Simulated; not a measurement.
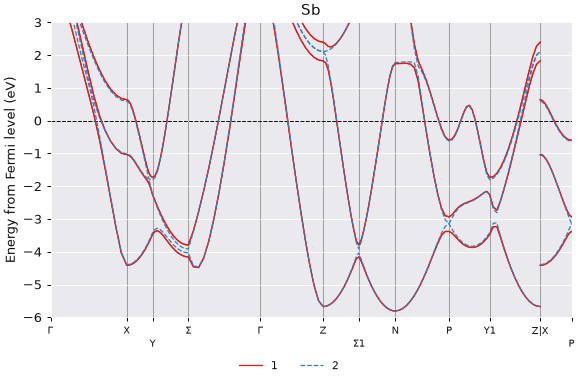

Band structures of Sb, space group I4/mmm (No. 139), 1 atom in the primitive cell (a = 3.153 Å, c = 5.424 Å (tetragonal axes)), by two methods on the same cell. Each is counted from its own Fermi level.

Which curve is which? The methods: PBEsol+SOC, PBEsol.

Answer. 1 is PBEsol+SOC; 2 is PBEsol. PBEsol+SOC gives a metal and PBEsol gives a metal. Spin-orbit coupling splits levels that are degenerate without it.

Settings. PBEsol+SOC: built-in PAW, spin-orbit coupling, no magnetisation, 12×12×12 k mesh, 420 eV cutoff, Fermi-Dirac smearing of 0.05 eV. PBEsol: built-in PAW, no spin polarisation, no spin-orbit coupling, 12×12×12 k mesh, 420 eV cutoff, Fermi-Dirac smearing of 0.05 eV.

In reduced coordinates of the cell that was run, X is (0, 0, 0.5), Y is (−0.169, 0.169, 0.5), Σ is (−0.334, 0.334, 0.334), Z is (0.5, 0.5, −0.5), Σ1 is (0.334, 0.666, −0.334), N is (0, 0.5, 0), P is (0.25, 0.25, 0.25) and Y1 is (0.5, 0.5, −0.169). The PAW data sets were made with another functional. This isn't the form of Sb at room conditions, which is rhombohedral.

Wall-clock times: PBEsol band structure, 3.1 s; PBEsol band structure with spin-orbit coupling, 16 s. They ran on 2 threads of Arm Neoverse V1. The times give a sense of scale, and aren't a controlled comparison. The hosts were shared with other jobs. The program was a development build.
